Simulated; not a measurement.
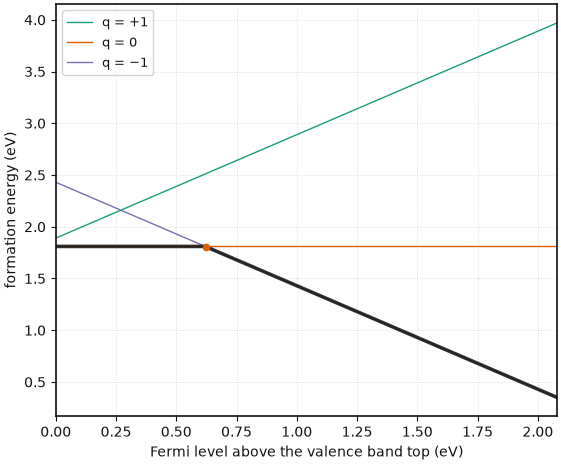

The picture above shows the formation energy of each charge state against the Fermi level for substitution (removed Zn, added Cu) in ZnS. The thick line follows the lowest charge state; the axis spans the host's computed gap.

Structure:
```
CELL_PARAMETERS angstrom
3.84410 0.00000 0.00000
-1.92200 3.32910 0.00000
0.00000 0.00000 6.30460
ATOMIC_POSITIONS crystal
Zn 0.33333 0.66667 0.00030
Zn 0.66667 0.33333 0.50030
S 0.33333 0.66667 0.37470
S 0.66667 0.33333 0.87470
```

Computed with an electronic-structure code: charge states of a point defect in a periodic supercell, each relaxed, energies over the elements' standard states with the Fermi level at the host's valence band top, point-charge and potential alignment terms added, no band filling term, levels over that top; plane waves with PAW datasets; energies extrapolated to zero smearing. Level: PBE, allowed.

host atoms in supercell 36; wave cutoff 420 eV; k mesh 2×2×2; occupations Gaussian; smearing width 0.01 eV; k shift (0.5, 0.5, 0.5) (mesh steps); start displacement 0.05 Å; defect kind substitution; removed element Zn; added element Cu; defect place (0.3333, 0.6667, 0.0003) (fraction of the host cell vector); host gap 2.081 eV; static dielectric xx yy zz (9, 9, 9.61).

**At which Fermi levels does the stable charge change?**

The stable charge changes at 0.62 eV (0/−1) above the valence band top.

**Which charge is stable in p-type, intrinsic and n-type conditions?**

Of the charges run, the lowest is 0 at the valence band top, −1 at mid-gap and −1 at the conduction band bottom, 2.08 eV higher.

Note: charged cell in a neutralising background; coarse k mesh; narrow smearing for a metal; random start near the defect, other minima possible; small supercell; starting moments lost.

Wall times with 36 atoms in the input: PBE single point, 5.3 s on 4 threads of Intel Xeon Platinum 8488C (Sapphire Rapids); PBE relaxation (3 runs), 5.5 to 9.6 min each on 4 threads of AMD EPYC 7R43 (Zen 3). Launch command: `dft run input.yaml --threads 4 --pin off --max-ram 10240MiB --backend cpu --events-out ev --progress --plain --runs-dir out`. Each time covers all that its run computed. The machines were shared, so the times are rough. The program was a development build.
